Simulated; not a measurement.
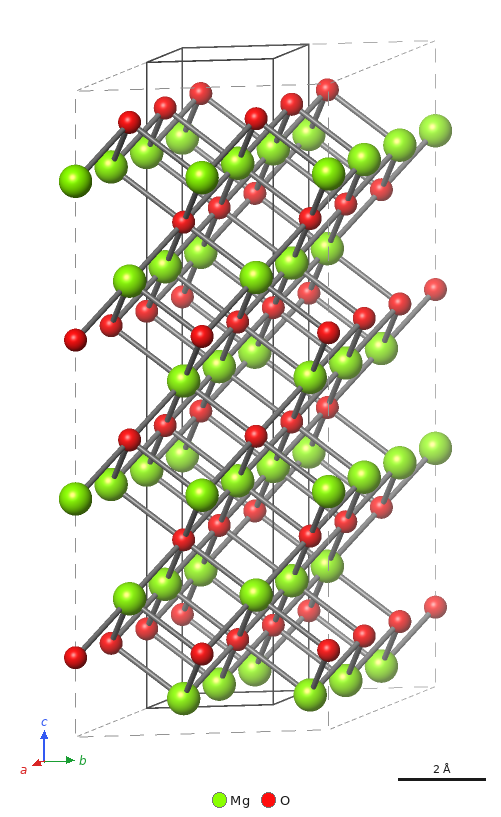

The image is a ball-and-stick drawing of a crystal, viewed slightly off an axis. Solid lines give the conventional unit cell, repeated here 3×2×1 times.

MgO, space group P3m1 (No. 156), a = 3.02 Å, b = 3.02 Å, c = 15.04 Å, α = 90.00°, β = 90.00°, γ = 120.00°.

Theory: DFT PBE, scalar-relativistic, plane waves, PAW. Numerical settings: a 420 eV plane-wave basis, k-points about 0.27 Å⁻¹ apart, Gaussian smearing of 0.05 eV, no spin polarisation.

### What is the electronic character?

An insulator at this level, with a gap of 3.27 eV on the k-mesh (the true edges may lie between mesh points, so the gap can be somewhat smaller).

### Under what pressure is the structure?

The computed pressure is -3.5 GPa (stretched: it would shrink).

Origin of the cell: a measured structure from the Crystallography Open Database. The crystal was then opened or pressed together across a cut. The program was used for an electronic-structure calculation on it.

At this level of theory the run's own cell isn't at rest (forces up to 1.9 eV/Å), so its distances can differ from those at equilibrium, the more so the softer the solid.

Timing: the PBE single point behind this (12 atoms in its input) needed 2.8 s of wall time on 2 threads of virtual AMD Turin (Zen 5), with a peak memory of 0.46 GiB. Launch command: `dft run input.yaml --threads 2 --pin off --max-ram 5120MiB --backend cpu --events-out ev --progress --plain --runs-dir out`. The host was shared, and the program was a development build.
